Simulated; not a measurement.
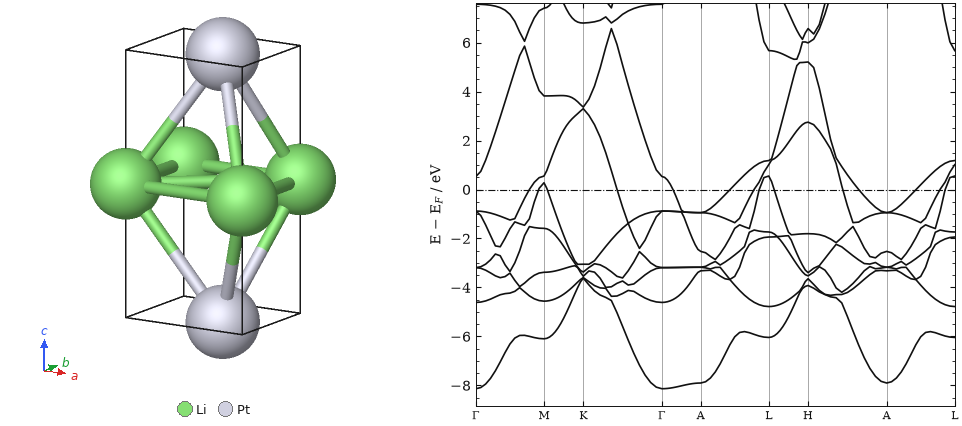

Band structure of LiPt, space group P-6m2, 2 atoms in the cell, beside the structure. Method: DFT, PBE, PAW with the program's default frozen-core files, scalar-relativistic, no spin polarisation, 14×14×8 k mesh, 420 eV cutoff, Fermi-Dirac smearing of 0.03 eV. Energies are counted from the Fermi level. The path runs straight from each named point to the next.

A metal: 3 bands cross the Fermi level along this path. At K the nearest levels lie 3.05 eV below and 3.30 eV above the Fermi level.

Spin-orbit coupling is left out, which matters for Pt.

Cost: the run behind this (2 atoms in its input) took 14 s of wall time on one thread of Intel Xeon 6975P-C (Granite Rapids), with a peak memory of 0.5 GiB. The host was shared, and the program was a development build.
